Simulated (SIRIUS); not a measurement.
# LiBr: 7 runs along one coordinate

System: LiBr (Fm-3m, 2 atoms in the cell).
Method: Kohn-Sham DFT of a periodic cell, PBEsol, dojo-sr-pbesol-0.4.1-standard, no spin polarisation (SIRIUS 7.10.0).

The 7 runs differ only in the geometry, by an even scaling of the cell at fixed fractional positions. The structure derives from an entry of the Crystallography Open Database.

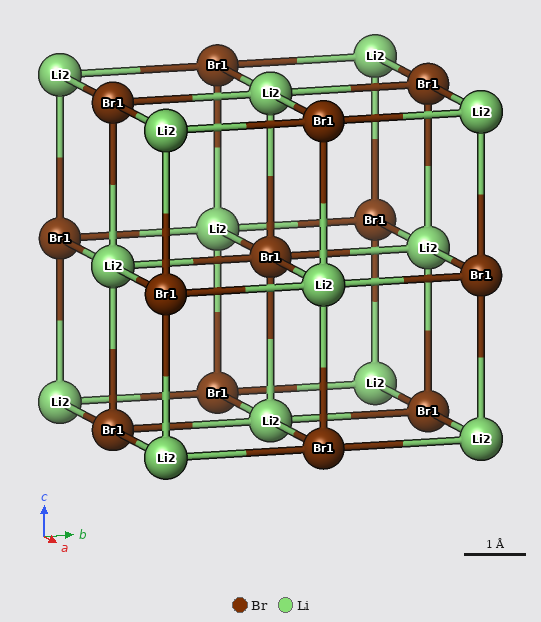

Figure 1. The structure of run 4 (ball-and-stick view of the cell 4 times as large as that of the calculation, set on its symmetry axes, seen slightly off an axis; atoms are numbered from 1 in the order of the input). An atom can appear more than once, as a periodic image.

## Input of run 4
```
{
  "control": {
    "processing_unit": "cpu",
    "verbosity": 2,
    "num_bands_to_print": 11,
    "print_forces": true,
    "print_stress": true
  },
  "parameters": {
    "electronic_structure_method": "pseudopotential",
    "xc_functionals": ["XC_GGA_X_PBE_SOL", "XC_GGA_C_PBE_SOL"],
    "gk_cutoff": 8.7,
    "pw_cutoff": 17.4,
    "ngridk": [8, 8, 8],
    "shiftk": [0, 0, 0],
    "smearing": "fermi_dirac",
    "smearing_width": 0.0018374661,
    "num_bands": 11,
    "num_mag_dims": 0,
    "num_dft_iter": 100,
    "energy_tol": 1e-08,
    "density_tol": 1e-06
  },
  "iterative_solver": {
    "type": "davidson",
    "min_tolerance": 1e-09,
    "tolerance_scale": [0.1, 0.25]
  },
  "mixer": {
    "type": "anderson",
    "beta": 0.7,
    "max_history": 8
  },
  "settings": {
    "tol_ne": 1e-10,
    "pseudo_grid_cutoff": 6.5
  },
  "unit_cell": {
    "lattice_vectors": [
      [0.0, 0.707106781187, 0.707106781187],
      [0.707106781187, 0.0, 0.707106781187],
      [0.707106781187, 0.707106781187, 0.0]
    ],
    "lattice_vectors_scale": 7.3510469748,
    "atom_coordinate_units": "lattice",
    "atom_types": ["Br", "Li"],
    "atom_files": {
      "Li": "Li.json",
      "Br": "Br.json"
    },
    "atoms": {
      "Br": [
        [0.5, 0.5, 0.5]
      ],
      "Li": [
        [0.0, 0.0, 0.0]
      ]
    }
  }
}
```

Command:
```bash
upf_to_json Li.upf
upf_to_json Br.upf
OMP_NUM_THREADS=1 sirius.scf --input=sirius.json --output=out.json --task=0
```

Lattice vectors (Å) and fractional positions of run 4:
```
   0.000000    2.750650    2.750650
   2.750650    0.000000    2.750650
   2.750650    2.750650    0.000000
Br  0.500000  0.500000  0.500000
Li  0.000000  0.000000  0.000000
```

Run 2 has the same physical settings and fractional positions; its lattice vectors (Å) are:
```
   0.000000    2.713474    2.713474
   2.713474    0.000000    2.713474
   2.713474    2.713474    0.000000
```

## Results, with one run withheld

| run | volume per atom (Å³) | free energy per atom, from the lowest run given (meV) | pressure (GPa) | gap on the mesh (eV) |
| --- | --- | --- | --- | --- |
| 1 | 19.563 | 0.00 | 0.34 | 5.04 |
| 2 | 19.979 | ? | ? | ? |
| 3 | 20.395 | 1.34 | −0.82 | 4.85 |
| 4 | 20.812 | 4.09 | −1.30 | 4.76 |
| 5 | 21.228 | 8.04 | −1.74 | 4.68 |
| 6 | 21.644 | 13.05 | −2.12 | 4.60 |
| 7 | 22.060 | 19.02 | −2.47 | 4.53 |

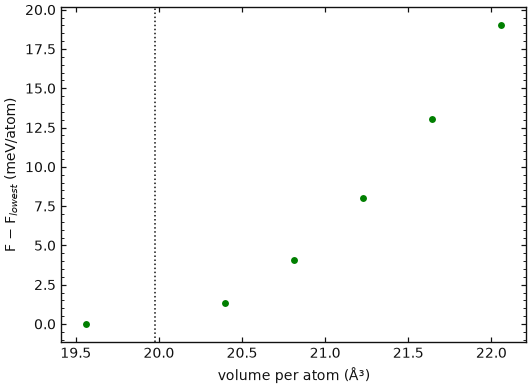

Figure 2. Free energy per atom of the runs given; the dotted line marks run 2.

Estimate the energy of run 2 from the others.

A cubic polynomial in V^(−2/3) (the Birch–Murnaghan form), fitted to the 6 runs given, misses them by under 0.01 meV per atom. With x = V^(−2/3) − 0.13170 Å⁻², it reads F = 5.0335 − 2109.4 x + 2.0999e+05 x² + 2.2208e+05 x³ (meV per atom). At run 2 it gives −0.08 meV per atom, and the run itself gives −0.08. The slope of the fit gives a pressure −dF/dV of −0.27 GPa there, and the run prints −0.27 GPa. The fit has its minimum at 19.789 Å³ per atom, where V d²F/dV² gives 28.7 GPa: the bulk modulus at this level, since symmetry fixes the shape and the positions. The gap on the mesh goes, without turning, from 5.04 eV in run 1 to 4.53 eV in run 7; run 2 has 4.94 eV. These are gaps of this functional on this mesh, which can miss the band edges; they aren't the measured gap.

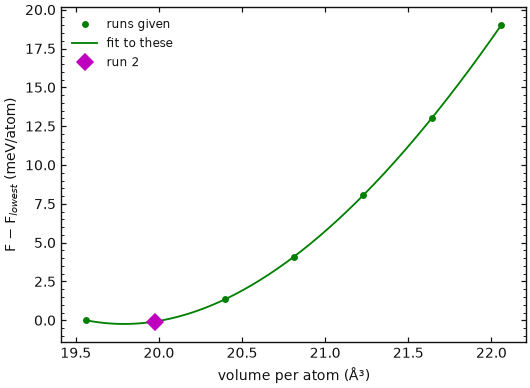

Figure 3. The fit and the withheld run.

## Some lines of the output (run 2)
```
[...]
[find] Total energy                   :     -22.98476700 (Ha),     -45.96953400 (Ry)
[find] Free energy (E-TS)             :     -22.98476700 (Ha),     -45.96953400 (Ry)
[find] band gap (eV)                  :       4.94396301
[find] Efermi                         :       0.15033129
[find] Total energy                   :     -22.98476701 (Ha),     -45.96953402 (Ry)
[find] Free energy (E-TS)             :     -22.98476701 (Ha),     -45.96953402 (Ry)
[find] band gap (eV)                  :       4.94457016
[find] Efermi                         :       0.15032521
[find] band gap (eV)                  :       4.94462218
[find] Efermi                         :       0.15032449
[find] band gap (eV)                  :       4.94459510
[find] Efermi                         :       0.15032484
[find] band gap (eV)                  :       4.94458607
[find] Efermi                         :       0.15032504
```

Time and hardware: 7 timed runs behind this (PBEsol single point; inputs of 2 atoms) took 25 to 26 s of wall time each (median 25 s), on one thread of Arm Neoverse V1. The hosts were shared, so the times are rough.
